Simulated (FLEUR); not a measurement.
## A series of single points on LuAs

System: LuAs (Fm-3m, 2 atoms in the cell).
Method: Kohn-Sham DFT of a periodic cell, SCAN, all-electron, no spin polarisation (FLEUR MaX-R8.1 (later development tree)).

The 5 runs differ only in the geometry, by an even scaling of the cell at fixed fractional positions. The structure derives from a Materials Project entry.

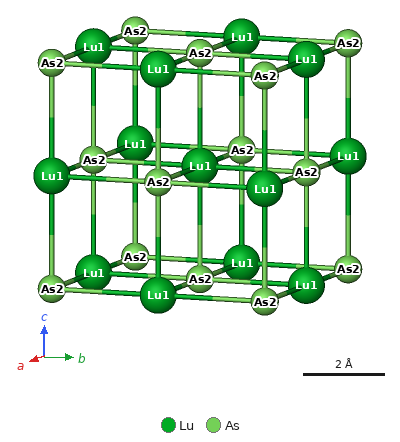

Figure 1. The structure of run 3 (ball-and-stick view of the cell 4 times as large as that of the calculation, set on its symmetry axes, seen slightly off an axis; atoms are numbered from 1 in the order of the input).

### Input of run 3
```
<?xml version="1.0" encoding="UTF-8" standalone="no"?>
<fleurInput fleurInputVersion="0.39">
   <comment>
      LuAs                                                                                                
   </comment>
   <calculationSetup>
      <cutoffs Kmax="4.54" Gmax="14.1" GmaxXC="14.1" numbands="0"/>
      <scfLoop itmax="80" minDistance="0.0001" maxIterBroyd="30" imix="Anderson" alpha="0.05" precondParam="0.0" spinf="2.0" sdNocoIR="T"/>
      <coreElectrons ctail="F" frcor="F" kcrel="0" coretail_lmax="0"/>
      <xcFunctional name="LibXC" relativisticCorrections="F">
         <LibXCName exchange="mgga_x_scan" correlation="mgga_c_scan"/>
         <AuxGGA exchange="117" correlation="130"/>
      </xcFunctional>
      <magnetism jspins="1"/>
      <soc l_soc="F" theta="0.0" phi="0.0" spav="F"/>
      <expertModes spex="0" secvar="F"/>
      <geometryOptimization l_f="F" forcealpha="1.0" forcemix="BFGS" epsdisp="0.00001" epsforce="0.00001"/>
      <ldaU l_linMix="F" mixParam="0.05" spinf="1.0"/>
   </calculationSetup>
   <cell>
      <bzIntegration valenceElectrons="46.0" mode="hist" fermiSmearingEnergy="0.00183747">
         <kPointListSelection listName="default-1"/>
         <!-- k-points included here -->
         <xi:include xmlns:xi="http://www.w3.org/2001/XInclude" href="kpts.xml"> </xi:include>
      </bzIntegration>
      <!-- symmetry operations included here -->
      <xi:include xmlns:xi="http://www.w3.org/2001/XInclude" href="sym.xml"> </xi:include>
      <bulkLattice scale="1.0000000000">
         <bravaisMatrix>
            <row-1>    0.0000000000000000     5.3634032012038890     5.3634032012038890</row-1>
            <row-2>    5.3634032012038890     0.0000000000000000     5.3634032012038890</row-2>
            <row-3>    5.3634032012038890     5.3634032012038890     0.0000000000000000</row-3>
         </bravaisMatrix>
      </bulkLattice>
   </cell>
   <atomSpecies>
      <species name="Lutetium (Lu)" element="Lu" atomicNumber="71">
         <mtSphere radius="2.66" gridPoints="879" logIncrement="0.015"/>
         <atomicCutoffs lmax="10" lnonsphr="10"/>
         <electronConfig flipSpins="F">
            <coreConfig>(1s1/2) (2s1/2) (2p1/2) (2p3/2) (3s1/2) (3p1/2) (3p3/2) (4s1/2) (3d3/2) (3d5/2) (4p1/2) (4p3/2) (4d3/2) (4d5/2)</coreConfig>
            <valenceConfig>(5s1/2) (5p1/2) (5p3/2) (6s1/2) (4f5/2) (4f7/2) (5d3/2) (5d5/2)</valenceConfig>
            <stateOccupation state="(5d3/2)" spinUp="0.200000" spinDown="0.200000"/>
            <stateOccupation state="(5d5/2)" spinUp="0.300000" spinDown="0.300000"/>
         </electronConfig>
         <energyParameters s="6" p="6" d="5" f="4"/>
         <lo type="SCLO" l="0" n="5" eDeriv="0"/>
         <lo type="SCLO" l="1" n="5" eDeriv="0"/>
         <lo type="SCLO" l="2" n="5" eDeriv="2"/>
         <lo type="SCLO" l="3" n="4" eDeriv="2"/>
      </species>
      <species name="Arsenic (As)" element="As" atomicNumber="33">
         <mtSphere radius="2.16" gridPoints="735" logIncrement="0.017"/>
         <atomicCutoffs lmax="9" lnonsphr="9"/>
         <electronConfig flipSpins="F">
            <coreConfig>(1s1/2) (2s1/2) (2p1/2) (2p3/2) (3s1/2)</coreConfig>
            <valenceConfig>(3p1/2) (3p3/2) (4s1/2) (3d3/2) (3d5/2) (4p1/2) (4p3/2)</valenceConfig>
            <stateOccupation state="(4p1/2)" spinUp="0.500000" spinDown="0.500000"/>
            <stateOccupation state="(4p3/2)" spinUp="1.000000" spinDown="1.000000"/>
         </electronConfig>
         <energyParameters s="4" p="4" d="3" f="4"/>
         <lo type="SCLO" l="1" n="3" eDeriv="0"/>
         <lo type="SCLO" l="1" n="3" eDeriv="1"/>
         <lo type="HELO" l="2" n="4" eDeriv="0"/>
         <lo type="HELO" l="2" n="4" eDeriv="1"/>
         <lo type="SCLO" l="0" n="4" eDeriv="2"/>
         <lo type="SCLO" l="3" n="4" eDeriv="2"/>
      </species>
   </atomSpecies>
   <atomGroups>
      <atomGroup species="Lutetium (Lu)">
         <relPos label="                   1">1.000/2.000 1.000/2.000 1.000/2.000</relPos>
         <force calculate="T" relaxXYZ="TTT"/>
      </atomGroup>
      <atomGroup species="Arsenic (As)">
         <relPos label="                   2">.0000000000 .0000000000 .0000000000</relPos>
         <force calculate="T" relaxXYZ="TTT"/>
      </atomGroup>
   </atomGroups>
   <output dos="F" band="F" slice="F">
      <checks vchk="F" cdinf="F"/>
      <bandDOS minEnergy="-.5*Htr" maxEnergy="0.5*Htr" sigma="0.015" storeEVData="T"/>
      <vacuumDOS vacdos="F" integ="F" star="F" nstars="0" locx1="0.0" locy1="0.0" locx2="0.0" locy2="0.0" nstm="0" tworkf="0.0"/>
      <unfoldingBand unfoldBand="F" supercellX="1" supercellY="1" supercellZ="1"/>
      <plotting iplot="0" polar="F">
         <plot TwoD="T" vec1="  1.0  0.0  0.0" vec2="  0.0  1.0  0.0" vec3="  0.0  0.0  1.0" zero="  0.0  0.0  0.0" file="plot"/>
      </plotting>
      <chargeDensitySlicing numkpt="0" minEigenval="0.0" maxEigenval="0.0" nnne="0" pallst="F"/>
      <specialOutput eonly="F"/>
      <moessbauerParams electricFieldGradient="T" isomerShift="T" coreHyperfine="T" valenceHyperfine="T"/>
      <magneticCircularDichroism mcd="F" energyLo="-10.0" energyUp="0.0"/>
   </output>
  <!-- We include the file relax.xml here to enable relaxations (see documentation) -->
  <xi:include xmlns:xi="http://www.w3.org/2001/XInclude" href="relax.xml"> <xi:fallback/> </xi:include>
</fleurInput>
```

Command:
```bash
inpgen -f crystal.txt -profile fastHighL; fleur_MPI
```

Run 4 has the same physical settings and fractional positions; its lattice vectors (Å) are:
```
   0.000000    2.875540    2.875540
   2.875540    0.000000    2.875540
   2.875540    2.875540    0.000000
```

### Results, with one run withheld

| run | volume per atom (Å³) | free energy per atom, from the lowest run given (meV) |
| --- | --- | --- |
| 1 | 21.491 | 10.41 |
| 2 | 21.948 | 1.56 |
| 3 | 22.863 | 0.00 |
| 4 | 23.777 | ? |
| 5 | 24.234 | 30.88 |

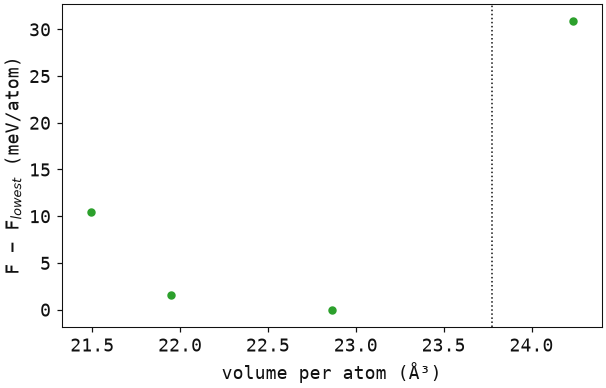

Figure 2. Free energy per atom of the runs given; the dotted line marks run 4.

Fit the runs given and predict run 4.

A quadratic polynomial in V^(−2/3) (the Birch–Murnaghan form), fitted to the 4 runs given, misses them by at most 0.01 meV per atom. With x = V^(−2/3) − 0.12512 Å⁻², it reads F = −1.604 − 806.51 x + 8.5584e+05 x² (meV per atom). At run 4 it gives 16.74 meV per atom, and the run itself gives 16.66. The fit has its minimum at 22.468 Å³ per atom, where V d²F/dV² gives 85.6 GPa: the bulk modulus at this level, since symmetry fixes the shape and the positions.

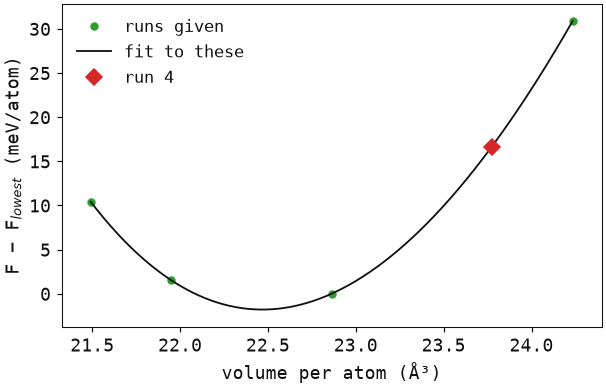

Figure 3. The fit and the withheld run.

### End of the output (run 4)
```
[...]
The functional 'Perdew, Burke & Ernzerhof' is a correlation functional, it belongs to the 'GGA' family and is defined in the reference(s):
[1] J. P. Perdew, K. Burke, and M. Ernzerhof.,  Phys. Rev. Lett. 77, 3865 (1996)
[2] J. P. Perdew, K. Burke, and M. Ernzerhof.,  Phys. Rev. Lett. 78, 1396 (1997)
 Using same functional for VXC and EXC

 Iteration:    13   Distance:       0.00377364 me/bohr^3
The functional 'Hammer, Hansen, and Norskov' is an exchange functional, it belongs to the 'GGA' family and is defined in the reference(s):
[1] B. Hammer, L. B. Hansen, and J. K. Nørskov.,  Phys. Rev. B 59, 7413 (1999)
The functional 'Perdew, Burke & Ernzerhof' is a correlation functional, it belongs to the 'GGA' family and is defined in the reference(s):
[1] J. P. Perdew, K. Burke, and M. Ernzerhof.,  Phys. Rev. Lett. 77, 3865 (1996)
[2] J. P. Perdew, K. Burke, and M. Ernzerhof.,  Phys. Rev. Lett. 78, 1396 (1997)
 Using same functional for VXC and EXC

 Iteration:    14   Distance:       0.00030498 me/bohr^3
The functional 'Hammer, Hansen, and Norskov' is an exchange functional, it belongs to the 'GGA' family and is defined in the reference(s):
[1] B. Hammer, L. B. Hansen, and J. K. Nørskov.,  Phys. Rev. B 59, 7413 (1999)
The functional 'Perdew, Burke & Ernzerhof' is a correlation functional, it belongs to the 'GGA' family and is defined in the reference(s):
[1] J. P. Perdew, K. Burke, and M. Ernzerhof.,  Phys. Rev. Lett. 77, 3865 (1996)
[2] J. P. Perdew, K. Burke, and M. Ernzerhof.,  Phys. Rev. Lett. 78, 1396 (1997)
 Using same functional for VXC and EXC

 Iteration:    15   Distance:       0.00032427 me/bohr^3
The functional 'Hammer, Hansen, and Norskov' is an exchange functional, it belongs to the 'GGA' family and is defined in the reference(s):
[1] B. Hammer, L. B. Hansen, and J. K. Nørskov.,  Phys. Rev. B 59, 7413 (1999)
The functional 'Perdew, Burke & Ernzerhof' is a correlation functional, it belongs to the 'GGA' family and is defined in the reference(s):
[1] J. P. Perdew, K. Burke, and M. Ernzerhof.,  Phys. Rev. Lett. 77, 3865 (1996)
[2] J. P. Perdew, K. Burke, and M. Ernzerhof.,  Phys. Rev. Lett. 78, 1396 (1997)
 Using same functional for VXC and EXC

 Iteration:    16   Distance:       0.00006647 me/bohr^3

 ********************************************************************
 Run finished successfully
 Stop message:
   all done
 ********************************************************************
```

Timing: 5 timed runs behind this (SCAN equation of state; inputs of 2 atoms) needed 68 to 82 s of wall time each (median 77 s), on one thread of Arm Neoverse V1. The hosts were shared, so the times are rough.
